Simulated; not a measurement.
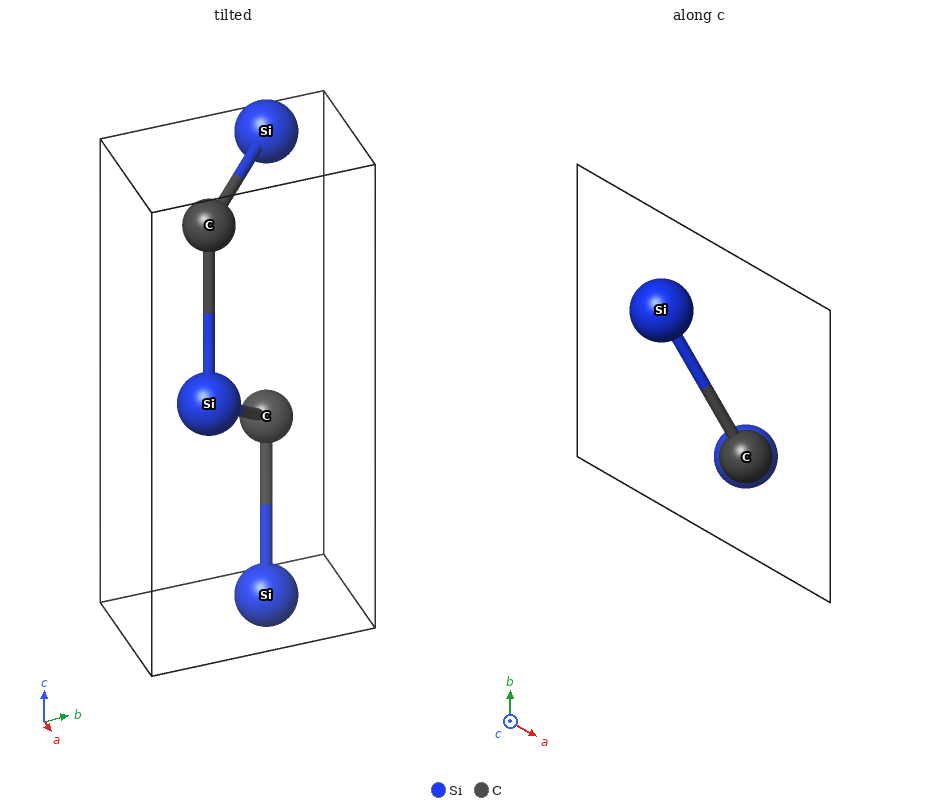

SiC, wurtzite, space group P6₃mc (No. 186), a = 3.076 Å, b = 3.076 Å, c = 5.048 Å, α = 90.00°, β = 90.00°, γ = 120.00°. Structure drawing (ball-and-stick), viewed slightly off an axis and along the c axis. The conventional unit cell is drawn as a box. The cell is a structure as deposited in the Crystallography Open Database.

One fixed geometry was run with a growing share of exact exchange in a hybrid functional, screened with ω = 0.2 Å⁻¹. Alike in all runs: unnamed code; functional HSE06 form with a typed share of exact exchange; potentials built-in PAW; cutoff 420 eV; k mesh 5 × 5 × 3 on the run's cell of 4 atoms; occupations fermi-dirac, width 0.05 eV; no spin polarisation; no spin-orbit coupling.

| share of exact exchange | gap (eV) | pressure (GPa) |
| --- | --- | --- |
| 0.05 | 2.99 | 2.7 |
| 0.10 | 3.19 | 1.8 |
| 0.15 | 3.38 | 0.8 |
| 0.20 | ? | ? |
| 0.25 | 3.78 | -1.0 |
| 0.30 | 3.98 | -1.9 |
| 0.40 | 4.39 | -3.7 |
| 0.50 | 4.81 | -5.4 |

Question: Fit a straight line to the gaps given and fill in the missing row.

Answer: The line is gap = 2.78 eV + 4.03 eV × share, which gives 3.59 eV at 0.20. The run gave 3.58 eV and a pressure of -0.1 GPa.

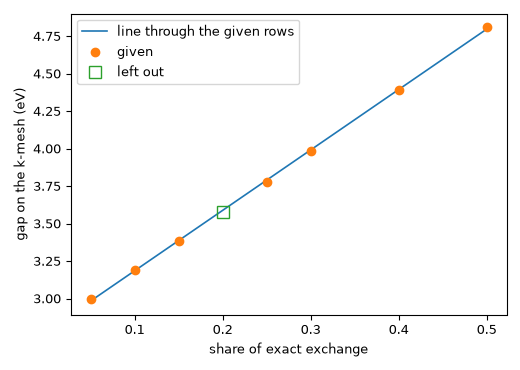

Gap against the share of exact exchange. Gaps are the least found on the k-mesh; a mesh with odd divisions misses some points on the zone boundary, so where the band edges lie there the true gap is smaller.

Caveat: the k mesh is coarse (spacing up to 0.47 Å⁻¹), so the values aren't converged, least of all with exact exchange; the PAW data sets were made with another functional, which shifts forces and pressure a little.

Time and hardware: 8 timed runs behind this (inputs of 4 atoms) needed 11 to 16 s of wall time each (median 13 s), on 2 threads of Intel Xeon at 2.7 GHz. Launch command: `dft run input.yaml --threads 2 --pin off --max-ram 5632MiB --backend cpu --events-out ev --progress --plain --runs-dir out`. The hosts were shared, and the program was a development build.
